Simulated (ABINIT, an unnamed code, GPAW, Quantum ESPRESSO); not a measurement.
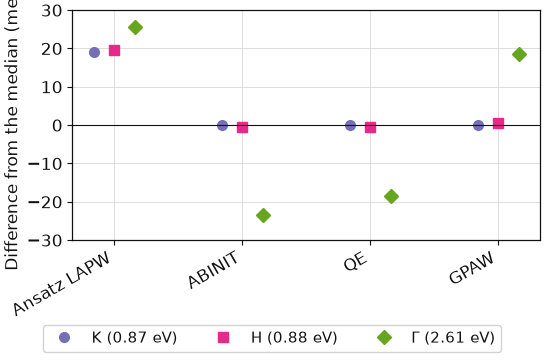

Lowest conduction level at each named k point, counted from the valence-band top at Γ, for MoTe2, space group P1 (No. 1), 6 atoms in the cell, atoms moved at random, drawn with an rms of 0.05 Å; a = 3.52 Å, b = 3.52 Å, c = 13.97 Å, α = 90.00°, β = 90.00°, γ = 120.00°. Four programs ran PBE (no spin polarisation, no spin-orbit coupling) on the same cell and 9×9×2 k mesh. The plot shows each result less the median of the plane-wave and all-electron runs, which the legend gives. In reduced coordinates of the cell that was run, K is (0.333, 0.333, 0) and H is (0.333, 0.333, 0.5). The cell is at 4 GPa in unnamed-code LAPW. The smallest gap over all k points computed is less than these values: 0.75 eV in unnamed-code LAPW, from the valence top at Γ to the conduction bottom at (0.222, 0.222, 0) in reduced coordinates.

What spread should one expect between these programs?

The plane-wave and all-electron programs (unnamed-code LAPW, Quantum ESPRESSO, GPAW and ABINIT) agree within 49 meV at these points.

| program | kind | valence electrons | K (eV) | H (eV) | Γ (eV) |
| --- | --- | --- | --- | --- | --- |
| unnamed-code LAPW | all-electron | – | 0.892 | 0.898 | 2.637 |
| ABINIT | plane waves | 52 | 0.873 | 0.878 | 2.588 |
| Quantum ESPRESSO | plane waves | 52 | 0.873 | 0.878 | 2.593 |
| GPAW | plane waves | 52 | 0.873 | 0.879 | 2.630 |

Settings. all-electron LAPW, Fermi-Dirac smearing of 0.05 eV (unnamed code). JTH PAW PBE v2.0, 408 eV cutoff, Fermi-Dirac smearing of 0.05 eV (ABINIT 10.8.3 (patched build)). SSSP 1.3 efficiency PBE, 816 eV cutoff, Fermi-Dirac smearing of 0.05 eV (Quantum ESPRESSO 7.5). GPAW PAW data sets (gpaw-data 1.2.1), 600 eV cutoff, Fermi-Dirac smearing of 0.05 eV (GPAW).

Spin-orbit coupling is left out, which matters for Te and Mo. LDA, GGA and most meta-GGA functionals understate gaps.

Wall time with 6 atoms in the input: PBE single point in the unnamed code, 2.8 min on 4 threads. Time covers all that its run computed. The hosts were shared, so the times are rough. The unnamed code was a development build.
